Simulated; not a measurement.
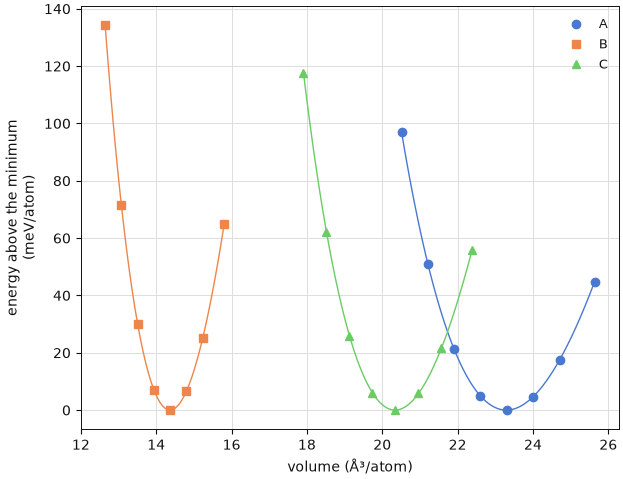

The figure shows the energy above the minimum against volume, with one curve for each compound, for SnAs, YS and ZrB (all in space group Fm-3m (No. 225)). The labels are replaced by letters.

Calculation: third-order Birch-Murnaghan fit to density functional energies at scaled volumes of the given relaxed cell, shape and atoms relaxed at each volume (as far as symmetry leaves them free); energies count from the fitted minimum; plane waves with PAW datasets, Γ-centred k mesh. Level: PBEsol, no spin polarisation.

- wave cutoff: 420 eV
- occupations: Gaussian
- smearing width: 0.1 eV

**Which letter stands for which compound?**

A: SnAs; B: ZrB; C: YS.

Limits of the calculation: no spin polarisation, a magnetic state may lie lower (YS).

Time and hardware: 24 of the runs behind this needed 1.5 to 14 s of wall time each (median 2.2 s), on 1 to 4 threads of various AMD EPYC, Arm Neoverse and Intel Xeon processors. Shared hosts; development build.
